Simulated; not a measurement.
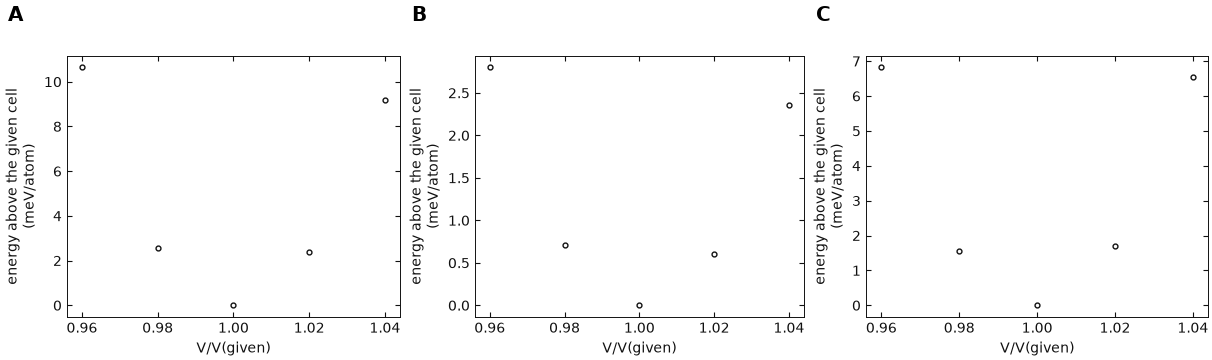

Each panel shows the energy above the given cell against V/V(given) for one of these solids: BaSi₂, P-3m1 (No. 164), 24.6 Å³/atom; SnO, P4/nmm (No. 129), 17.6 Å³/atom; YSe, Fm-3m (No. 225), 23.3 Å³/atom.

Computed with an electronic-structure code: plane-wave density functional theory, PAW datasets, Gaussian smearing 0.05 eV: equation of state, the given zero-pressure cell scaled in volume with shape and atoms relaxed (as far as symmetry leaves them free). Level: PBE with D3(BJ)-ATM, no spin polarisation. The state reached is without moments.

**Which panel belongs to which solid?**

A is YSe (energy above the given cell from 0.00 meV/atom to 10.64 meV/atom); B is SnO (energy above the given cell from 0.00 meV/atom to 2.80 meV/atom); C is BaSi₂ (energy above the given cell from 0.00 meV/atom to 6.82 meV/atom).

For BaSi₂, limits of the calculation: no spin-orbit coupling, which matters for these elements.

For SnO, limits of the calculation: a gap on the mesh alone may be smaller or close between its points; no spin-orbit coupling, which matters for these elements.

Run times: 15 of the runs behind this (inputs of 2 to 4 atoms) needed 0.55 to 6.2 s of wall time each (median 1.5 s), on 4 threads of Arm Neoverse V1 or Arm Neoverse V2. The hosts were shared, and the program was a development build.
